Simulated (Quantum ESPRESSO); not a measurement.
# Geometry relaxation of CuAu (part 2 of 2)

CuAu (P4/mmm, 2 atoms in the cell); Kohn-Sham DFT of a periodic cell, PBEsol, GBRV 1.5 PBEsol, no spin polarisation (Quantum ESPRESSO 7.5); cutoff 761.92 eV, 6×6×5 k-mesh, fermi-dirac of 0.05 eV. The structure derives from an entry of the Crystallography Open Database.

Geometry of the input (Å; fractional positions):
```
2.8107  0.0000  0.0000
0.0000  2.8107  0.0000
0.0000  0.0000  3.6850
Au 0.0000  0.0000  0.0000
Cu 0.5000  0.5000  0.5000
```

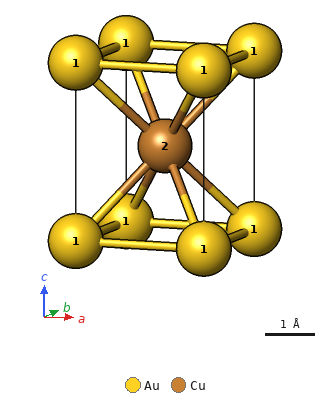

Fig. 1: The input geometry (ball-and-stick view of the cell of the calculation, seen slightly off an axis; atoms are numbered from 1 in the order of the input). An atom can appear more than once, as a periodic image.

## What the program printed, continued
```
   -96.3300 -53.8868 -53.8806 -53.8757   6.3599   9.1989   9.5281  11.1322
    11.6598  12.2906  12.8453  13.4240  13.4580  13.6764  14.0044  19.1889
    21.9128  24.1264  26.5892  31.4078  32.9093  34.6736

          k = 0.0000 0.1667 0.1526 (  1397 PWs)   bands (ev):

   -96.3299 -53.8870 -53.8806 -53.8757   6.8098   9.2722   9.6745  11.1193
    11.6491  12.3419  12.7926  13.1076  13.3693  13.4856  14.0410  16.7691
    22.8594  27.1209  27.3987  29.7386  32.4994  33.9986

          k = 0.0000 0.1667 0.3051 (  1394 PWs)   bands (ev):

   -96.3299 -53.8873 -53.8806 -53.8758   7.8530   9.4029   9.7272  11.3359
    11.7205  12.2117  12.3083  12.7223  13.3529  13.5428  13.8658  14.2205
    24.7990  27.1978  29.5900  30.6956  32.5878  32.6696

          k = 0.0000 0.3333 0.0000 (  1400 PWs)   bands (ev):

   -96.3294 -53.8898 -53.8862 -53.8751   7.8743   9.7064  10.3759  10.5945
    11.7345  12.0265  12.7625  12.7653  13.3364  13.6661  13.7830  17.9501
    22.2203  24.2662  28.8425  29.2751  29.9579  32.8339

          k = 0.0000 0.3333 0.1526 (  1394 PWs)   bands (ev):

   -96.3294 -53.8898 -53.8863 -53.8751   8.1195   9.5111  10.4571  11.0297
    11.5337  11.9412  12.7134  12.8451  13.3994  13.6863  13.9160  18.1367
    19.3417  25.7034  28.2397  29.7895  31.9154  33.4635

          k = 0.0000 0.3333 0.3051 (  1397 PWs)   bands (ev):

   -96.3294 -53.8897 -53.8865 -53.8750   8.5760   9.0505  11.2906  11.3857
    11.5413  11.6405  12.7205  12.9656  13.6636  13.7771  14.0279  15.3318
    20.4164  22.8328  31.0743  31.4111  32.5626  33.4296

          k = 0.0000-0.5000 0.0000 (  1408 PWs)   bands (ev):

   -96.3291 -53.8944 -53.8858 -53.8748   8.8288  10.0246  10.2224  11.0129
    11.4637  12.2906  12.5618  12.6294  13.2025  13.4159  14.7297  15.3993
    24.9511  25.0608  26.8485  26.8608  31.5938  32.6837

          k = 0.0000-0.5000 0.1526 (  1392 PWs)   bands (ev):

   -96.3291 -53.8943 -53.8859 -53.8747   8.8822   9.2687  10.5657  11.3046
    11.9181  12.1078  12.7254  12.7419  13.5943  13.6415  14.7233  15.3289
    21.4762  22.4442  29.7985  31.0866  31.6379  32.5921

          k = 0.0000-0.5000 0.3051 (  1396 PWs)   bands (ev):

   -96.3291 -53.8942 -53.8861 -53.8747   8.6760   8.9004  11.0965  11.3553
    11.5471  12.8764  13.3742  13.5356  13.9601  13.9957  14.5763  14.8258
    18.6428  20.2556  31.4444  31.8630  32.0899  33.6458

          k = 0.1667 0.1667 0.0000 (  1411 PWs)   bands (ev):

   -96.3297 -53.8865 -53.8804 -53.8802   6.9765   9.6607   9.7010  11.0224
    11.3344  11.9150  12.9898  13.0871  13.4618  13.5240  14.1614  20.3086
    22.4147  22.9187  24.8632  33.4536  33.6094  33.8723

          k = 0.1667 0.1667 0.1526 (  1391 PWs)   bands (ev):

   -96.3297 -53.8866 -53.8803 -53.8802   7.4154   9.7236   9.8484  11.0329
    11.1747  11.8080  12.9669  13.0806  13.4882  13.5725  13.8805  17.6619
    23.5596  23.7159  27.5792  30.4522  30.8825  35.6396

          k = 0.1667 0.1667 0.3051 (  1392 PWs)   bands (ev):

   -96.3297 -53.8869 -53.8803 -53.8803   8.4731   9.7115   9.8361  11.0438
    11.3715  11.7016  12.6041  12.9993  13.3761  13.3896  13.9756  15.0941
    25.1438  25.5745  27.3841  28.4698  32.3096  35.0941

          k = 0.1667 0.3333 0.0000 (  1387 PWs)   bands (ev):

   -96.3291 -53.8894 -53.8858 -53.8796   8.4189  10.0757  10.3083  10.3863
    11.1882  11.7294  13.0817  13.1314  13.3528  13.7542  13.9782  18.5668
    22.9098  23.9070  25.7303  29.8909  29.9714  31.7389

          k = 0.1667 0.3333 0.1526 (  1387 PWs)   bands (ev):

   -96.3291 -53.8894 -53.8859 -53.8796   8.6817   9.9289  10.4175  10.5953
    11.0925  11.6863  12.9900  13.1469  13.6147  13.7751  13.9009  19.0766
    19.6332  25.5181  26.2786  28.3761  31.6713  32.2700

          k = 0.1667 0.3333 0.3051 (  1384 PWs)   bands (ev):

   -96.3291 -53.8894 -53.8861 -53.8796   9.0702   9.5991  10.6904  10.9615
    11.3949  11.7022  12.7210  13.1092  13.4566  13.7020  14.6128  16.3642
    20.9224  23.2246  26.8191  29.3042  32.0059  33.4779

          k = 0.1667-0.5000 0.0000 (  1384 PWs)   bands (ev):

   -96.3288 -53.8940 -53.8854 -53.8792   9.5457   9.8903   9.9493  10.3624
    11.1505  12.2734  13.2291  13.3598  13.4687  13.6120  14.9274  15.5163
    25.3737  25.8663  26.0755  26.6008  27.9794  29.4129

          k = 0.1667-0.5000 0.1526 (  1390 PWs)   bands (ev):

   -96.3288 -53.8939 -53.8855 -53.8792   9.3408   9.6863  10.2962  10.6013
    11.1364  12.4768  12.9439  13.0783  13.8582  13.8933  15.3110  15.7200
    21.9407  22.6430  27.9289  28.4272  29.7760  31.8597

          k = 0.1667-0.5000 0.3051 (  1386 PWs)   bands (ev):

   -96.3288 -53.8939 -53.8857 -53.8792   8.9299   9.7118  10.3836  11.0536
    11.4708  12.8239  12.9160  13.0764  13.7909  13.9059  16.2661  16.2929
    18.8887  20.3182  28.4129  29.6809  30.5209  32.4602

          k = 0.3333 0.3333 0.0000 (  1383 PWs)   bands (ev):

   -96.3285 -53.8887 -53.8886 -53.8850   8.9313   9.8988  10.1439  10.2412
    11.6944  12.4509  13.4613  13.5708  13.6014  13.7593  14.2104  18.9765
    21.5086  24.5561  25.4720  27.6512  29.0998  29.2675

          k = 0.3333 0.3333 0.1526 (  1380 PWs)   bands (ev):

   -96.3285 -53.8887 -53.8886 -53.8852   9.1224  10.0592  10.1522  10.3581
    11.6432  12.0728  13.2465  13.5391  13.5964  13.9323  14.5429  19.9472
    20.7074  22.3420  26.1823  27.6899  27.9782  29.7312

          k = 0.3333 0.3333 0.3051 (  1383 PWs)   bands (ev):

   -96.3285 -53.8887 -53.8886 -53.8854   9.4624   9.7993  10.1697  11.4038
    11.5408  11.8556  12.7175  13.4041  13.4179  13.7066  15.8351  18.0807
    22.1798  22.4986  24.3589  24.9263  28.5036  31.0394

          k = 0.3333-0.5000 0.0000 (  1386 PWs)   bands (ev):

   -96.3283 -53.8931 -53.8882 -53.8846   8.8179   9.8105   9.9581  10.1310
    12.1882  13.3751  13.6937  13.7853  14.0194  14.0529  15.5877  15.8369
    22.9986  24.1718  25.9587  26.4250  27.7087  27.7593

          k = 0.3333-0.5000 0.1526 (  1384 PWs)   bands (ev):

   -96.3283 -53.8931 -53.8882 -53.8848   8.9525   9.7548  10.1450  10.4120
    11.9946  12.9707  13.3158  13.5764  13.9427  13.9772  16.6334  16.7222
    22.8818  22.9111  24.3488  24.8624  27.8956  29.7835

          k = 0.3333-0.5000 0.3051 (  1392 PWs)   bands (ev):

   -96.3282 -53.8932 -53.8883 -53.8850   9.2483   9.5732  10.1832  11.4656
    11.7174  12.5876  12.7049  13.4362  13.6955  13.8934  18.1314  18.5964
    20.2713  20.7997  24.6902  25.1690  27.4890  27.5047

          k =-0.5000-0.5000 0.0000 (  1384 PWs)   bands (ev):

   -96.3280 -53.8927 -53.8927 -53.8842   8.4178   9.7457   9.7457   9.9607
    13.8653  13.8972  13.9132  13.9797  14.2345  14.2345  16.1657  16.1657
    20.7122  22.3696  25.5816  27.1062  27.1062  29.0502

          k =-0.5000-0.5000 0.1526 (  1380 PWs)   bands (ev):

   -96.3280 -53.8927 -53.8927 -53.8844   8.5843   9.7697   9.7697  10.4107
    13.3195  13.3195  13.6340  13.7777  13.8989  13.9803  17.6796  17.6796
    20.8351  21.7828  25.4765  25.8847  25.8847  26.2112

          k =-0.5000-0.5000 0.3051 (  1384 PWs)   bands (ev):

   -96.3280 -53.8928 -53.8928 -53.8847   8.8864   9.8179   9.8179  11.5531
    12.5144  12.5144  12.8593  13.5136  13.9017  13.9812  20.1782  20.1782
    20.9918  21.3668  23.1722  23.4026  23.4026  25.3616

     the Fermi energy is    15.5314 ev

!    total energy              =    -518.26872873 Ry
     estimated scf accuracy    <          1.5E-11 Ry
     smearing contrib. (-TS)   =      -0.00033953 Ry
     internal energy E=F+TS    =    -518.26838920 Ry

     The total energy is F=E-TS. E is the sum of the following terms:
     one-electron contribution =    -301.42285646 Ry
     hartree contribution      =     175.60103778 Ry
     xc contribution           =    -100.37624541 Ry
     ewald contribution        =    -292.07032511 Ry

     convergence has been achieved in  11 iterations

     Forces acting on atoms (cartesian axes, Ry/au):

     atom    1 type  1   force =     0.00000000    0.00000000    0.00000000
     atom    2 type  2   force =     0.00000000    0.00000000    0.00000000

     Total force =     0.000000     Total SCF correction =     0.000000

     Computing stress (Cartesian axis) and pressure

          total   stress  (Ry/bohr**3)                   (kbar)     P=      -39.27
  -0.00025745   0.00000000   0.00000000          -37.87        0.00        0.00
   0.00000000  -0.00025745   0.00000000            0.00      -37.87        0.00
   0.00000000   0.00000000  -0.00028592            0.00        0.00      -42.06

     BFGS Geometry Optimization
     Energy error            =      0.0E+00 Ry
     Gradient error          =      0.0E+00 Ry/Bohr

     bfgs converged in   1 scf cycles and   0 bfgs steps
     (criteria: energy <  1.0E-05 Ry, force <  4.0E-04 Ry/Bohr)

     End of BFGS Geometry Optimization

     Final energy             =    -518.2687287253 Ry
Begin final coordinates

ATOMIC_POSITIONS (alat)
Au               0.0000000000        0.0000000000        0.0000000000
Cu               0.4999999991        0.4999999991        0.6555191155
End final coordinates

=------------------------------------------------------------------------------=
   JOB DONE.
=------------------------------------------------------------------------------=
```

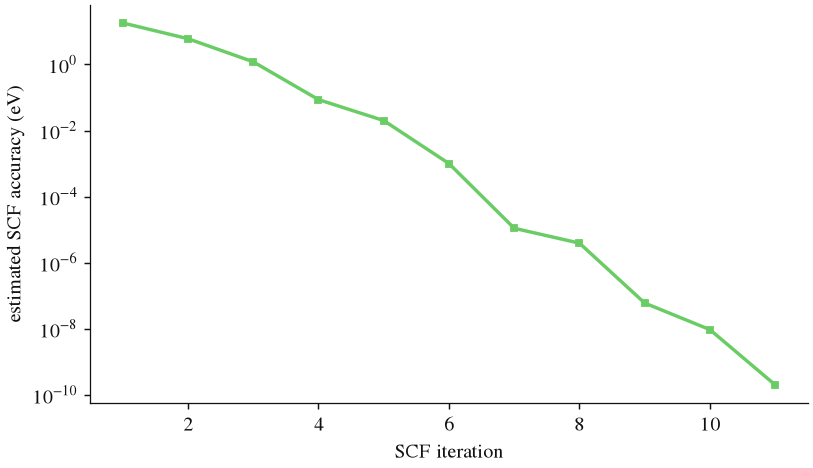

Fig. 2: Convergence of the self-consistent field: estimated SCF accuracy against the iteration. The field takes 11 iterations in all.

Time and hardware: the PBEsol relaxation behind this (2 atoms in its input) took 19 s of wall time on 2 MPI ranks of Intel Xeon at 2.7 GHz. Launch command: `OMP_NUM_THREADS=1 mpirun -n 2 pw.x -nk 2 -in pw.in > pw.out`. The host was shared with other jobs, which can slow a run.
